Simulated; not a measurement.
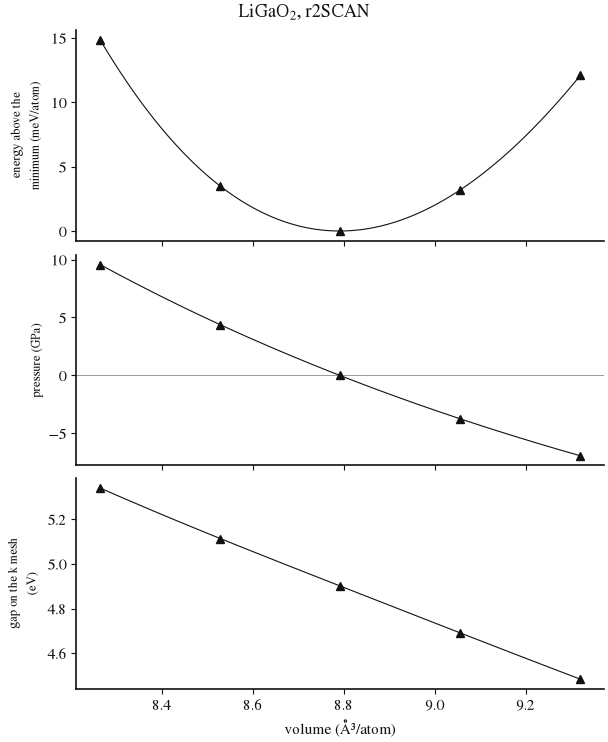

The figure shows the energy above the minimum, pressure and gap on the k mesh against volume for LiGaO₂, space group R-3m (No. 166).

Cell as given: a = 5.088 Å, b = 5.088 Å, c = 5.088 Å, α = 33.21°, β = 33.21°, γ = 33.21°; 4 atoms.

Method: third-order Birch-Murnaghan fit to density functional energies at scaled volumes of the given relaxed cell, shape and atoms relaxed at each volume (as far as symmetry leaves them free); energies count from the fitted minimum; plane waves with PAW datasets, Γ-centred k mesh. Level: r2SCAN, no spin polarisation.

wave cutoff 500 eV; k mesh 9×9×9; occupations Gaussian; smearing width 0.02 eV.

Question: What equilibrium volume and bulk modulus follow from the curve?

Answer: A third-order Birch–Murnaghan fit gives V0 = 8.79 Å³/atom, B0 = 135 GPa and B′ = 4.4.

Question: What does the pressure do across the range?

Answer: It falls from 9.56 GPa at volume 8.265 Å³/atom to −6.94 GPa at 9.320 Å³/atom, and changes sign near 8.79 Å³/atom.

Question: What happens to the gap?

Answer: It stays open and runs from 5.339 eV at volume 8.265 Å³/atom to 4.484 eV at 9.320 Å³/atom.

Keep in mind: odd k mesh can miss points on the zone edge.

Wall time of the runs with 4 atoms in the input, where recorded: r2SCAN fixed-volume relaxation (4 runs), 23 to 32 s each; r2SCAN cell relaxation, 31 s. They ran on one thread of Arm Neoverse V2. This isn't a like-for-like benchmark. The hosts were shared, and the program was a development build.
